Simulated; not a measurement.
## Geometry relaxation, with input and output: CoSi2 (part 5 of 5)

The same run, continued: CoSi2 (18 atoms in the cell); DFT PBE, scalar-relativistic, plane waves, PAW, no spin polarisation; cutoff 420 eV, 1×1×6 k-mesh, Gaussian smearing of 0.05 eV. The structure derives from an entry of the Crystallography Open Database. The run did not end well. It belongs to a series of runs on one base structure; here: wire along [1 1 1], 18 atoms a period.

Geometry of the input (Å; fractional positions):
```
13.4000  0.0000  0.0000
0.0000  13.1000  0.0000
0.0000  0.0000  9.2835
Co 0.5816  0.5000  0.0000
Si 0.4184  0.5000  0.5833
Si 0.5000  0.3553  0.4167
Co 0.4184  0.5000  0.3333
Si 0.5816  0.5000  0.2500
Si 0.6633  0.3553  0.0833
Si 0.5000  0.6447  0.4167
Si 0.3367  0.3553  0.7500
Co 0.3367  0.3553  0.0000
Co 0.6633  0.3553  0.3333
Co 0.5000  0.6447  0.6667
Si 0.5000  0.3553  0.9167
Si 0.4184  0.5000  0.0833
Co 0.5000  0.3553  0.6667
Si 0.3367  0.3553  0.2500
Si 0.6633  0.3553  0.5833
Si 0.5000  0.6447  0.9167
Si 0.5816  0.5000  0.7500
```

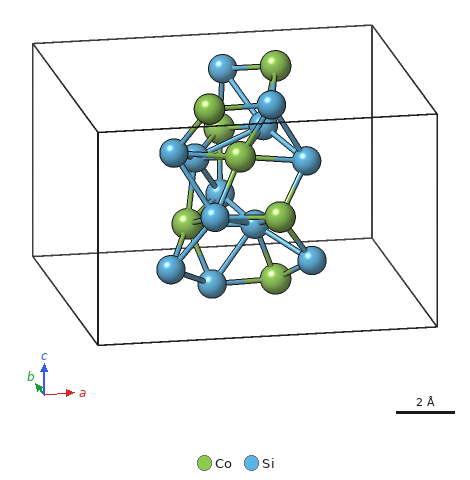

Fig. 1: The geometry at step 43 of the log (ball-and-stick view of the cell of the calculation, with the vacuum cut short, seen slightly off an axis).

### Trajectory as extended XYZ, continued
```
18
Lattice="13.4000 0.0000 0.0000 0.0000 13.1000 0.0000 0.0000 0.0000 8.0721" Properties=species:S:1:pos:R:3:forces:R:3 step=40 energy=-38375.92194 pressure_GPa=-0.00
Co    8.2210    6.5710    0.1765   -0.0110   0.0043   0.0202
Si    5.5252    6.8325    4.7967   -0.0125   0.0000   0.0104
Si    5.8035    4.5212    3.3414    0.0033  -0.0021  -0.0018
Co    5.1790    6.5710    2.5142    0.0110   0.0043  -0.0202
Si    7.5012    6.2808    2.3656   -0.0103   0.0089   0.0086
Si    9.0532    4.7724    1.2862    0.0157  -0.0182  -0.0039
Si    6.6621    8.3080    3.1403    0.0079  -0.0030  -0.0026
Si    4.4035    4.9874    5.7617    0.0072   0.0087  -0.0088
Co    5.3887    4.2832   -0.5048    0.0138   0.0020  -0.0050
Co    8.0113    4.2832    3.1955   -0.0138   0.0020   0.0050
Co    6.7000    8.5701    5.3814    0.0000   0.0002   0.0000
Si    7.5965    4.5212    7.4214   -0.0033  -0.0021   0.0018
Si    5.8988    6.2808    0.3252    0.0103   0.0089  -0.0086
Co    6.7000    4.8467    5.3814    0.0000  -0.0011   0.0000
Si    4.3468    4.7724    1.4045   -0.0157  -0.0182   0.0039
Si    8.9965    4.9874    5.0012   -0.0072   0.0087   0.0088
Si    6.7379    8.3080    7.6225   -0.0079  -0.0030   0.0026
Si    7.8748    6.8325    5.9661    0.0125   0.0000  -0.0104
18
Lattice="13.4000 0.0000 0.0000 0.0000 13.1000 0.0000 0.0000 0.0000 8.0134" Properties=species:S:1:pos:R:3:forces:R:3 step=41 energy=-38375.92532 pressure_GPa=-0.01
Co    8.2292    6.5690    0.1809   -0.0297   0.0008   0.0353
Si    5.5199    6.8493    4.7674   -0.0269   0.0028   0.0230
Si    5.7864    4.5127    3.3122    0.0035  -0.0046  -0.0064
Co    5.1708    6.5690    2.4903    0.0297   0.0008  -0.0353
Si    7.4932    6.2672    2.3575   -0.0116   0.0139   0.0183
Si    9.0772    4.7731    1.2905    0.0192  -0.0275  -0.0010
Si    6.6602    8.3106    3.0991    0.0114  -0.0047  -0.0066
Si    4.3965    4.9852    5.7076    0.0137   0.0184  -0.0182
Co    5.4011    4.2690   -0.5097    0.0195   0.0012  -0.0028
Co    7.9989    4.2690    3.1808   -0.0195   0.0012   0.0028
Co    6.7000    8.5875    5.3422    0.0000   0.0039   0.0000
Si    7.6136    4.5127    7.3723   -0.0035  -0.0046   0.0064
Si    5.9068    6.2672    0.3136    0.0116   0.0139  -0.0183
Co    6.7000    4.8702    5.3422    0.0000  -0.0042   0.0000
Si    4.3228    4.7731    1.3806   -0.0192  -0.0275   0.0010
Si    9.0035    4.9852    4.9769   -0.0137   0.0184   0.0182
Si    6.7398    8.3106    7.5854   -0.0114  -0.0047   0.0066
Si    7.8801    6.8493    5.9170    0.0269   0.0028  -0.0230
18
Lattice="13.4000 0.0000 0.0000 0.0000 13.1000 0.0000 0.0000 0.0000 7.6722" Properties=species:S:1:pos:R:3:forces:R:3 step=43 energy=-38375.97907 pressure_GPa=-0.09
Co    8.2611    6.5492    0.2017   -0.1441  -0.0279   0.1254
Si    5.4914    6.9553    4.5994   -0.2033  -0.0115   0.1988
Si    5.7054    4.4515    3.1430    0.0141  -0.0710  -0.0256
Co    5.1389    6.5492    2.3557    0.1441  -0.0279  -0.1254
Si    7.4555    6.1898    2.3143   -0.0073   0.0825   0.1075
Si    9.1932    4.7688    1.3057   -0.1144  -0.0898   0.0234
Si    6.6550    8.3262    2.8660    0.1034  -0.0081  -0.1554
Si    4.3545    4.9828    5.3858    0.1514   0.1511  -0.0593
Co    5.4525    4.1906   -0.5433   -0.0840   0.0475   0.0461
Co    7.9475    4.1906    3.1007    0.0840   0.0475  -0.0461
Co    6.7000    8.6987    5.1148    0.0000  -0.0148   0.0000
Si    7.6946    4.4515    7.0866   -0.0141  -0.0710   0.0256
Si    5.9445    6.1898    0.2431    0.0073   0.0825  -0.1075
Co    6.7000    5.0029    5.1148    0.0000  -0.1302   0.0000
Si    4.2068    4.7688    1.2517    0.1144  -0.0898  -0.0234
Si    9.0455    4.9828    4.8437   -0.1514   0.1511   0.0593
Si    6.7450    8.3262    7.3636   -0.1034  -0.0081   0.1554
Si    7.9086    6.9553    5.6301    0.2033  -0.0115  -0.1988
18
Lattice="13.4000 0.0000 0.0000 0.0000 13.1000 0.0000 0.0000 0.0000 7.2621" Properties=species:S:1:pos:R:3:forces:R:3 step=45 energy=-38376.45065 pressure_GPa=-0.18
Co    8.1855    6.4481    0.1928    0.0854  -0.1830  -0.4956
Si    5.4327    7.1808    4.4391   -0.1041   0.0291   0.1341
Si    5.7560    4.2569    2.9566    0.2907  -0.1115   0.2310
Co    5.2145    6.4481    2.2280   -0.0854  -0.1830   0.4956
Si    7.4663    6.0937    2.2886   -0.0295   0.1045   0.1832
Si    9.1727    4.6417    1.2405    0.0464   0.0016  -0.0509
Si    6.7500    8.3313    2.5845    0.0181   0.0590  -0.2491
Si    4.3030    5.1305    4.9241    0.1406   0.2373  -0.0792
Co    5.3653    4.1370   -0.6536   -0.0931  -0.1332  -0.2343
Co    8.0347    4.1370    3.0743    0.0931  -0.1332   0.2343
Co    6.7000    8.9007    4.8414    0.0000  -0.1798   0.0000
Si    7.6440    4.2569    6.7262   -0.2907  -0.1115  -0.2310
Si    5.9337    6.0937    0.1321    0.0295   0.1045  -0.1832
Co    6.7000    5.1893    4.8414    0.0000   0.1721   0.0000
Si    4.2273    4.6417    1.1802   -0.0464   0.0016   0.0509
Si    9.0970    5.1305    4.7588   -0.1406   0.2373   0.0792
Si    6.6500    8.3313    7.0984   -0.0181   0.0590   0.2491
Si    7.9673    7.1808    5.2437    0.1041   0.0291  -0.1341
```

### What the run reported

| quantity | value |
| --- | --- |
| outcome | not converged |
| hardware | 4 threads of Intel Xeon @ 2.50GHz (Skylake/Cascade Lake), 16 GiB of memory available, shared host |
| wall time | 20 min (CPU time 63 min) |
| peak memory | 2.7 GiB |

### Diagnosis

The run did not converge: “variable-cell relaxation did not converge after 45 steps: max|allowed force component| = 4.96e-1 eV/Å (threshold 2.0e-2), largest principal stress residual = 5.06e-1 GPa on the free part of the cell (threshold 3.0e-2). Raise `relax.max_steps` over both its present limit and 45, loosen the thresholds, or start from a cell closer to the target (`relax.cell.p_target` or `relax.cell.sigma_target`) …” Its last values aren't those of a finished run.
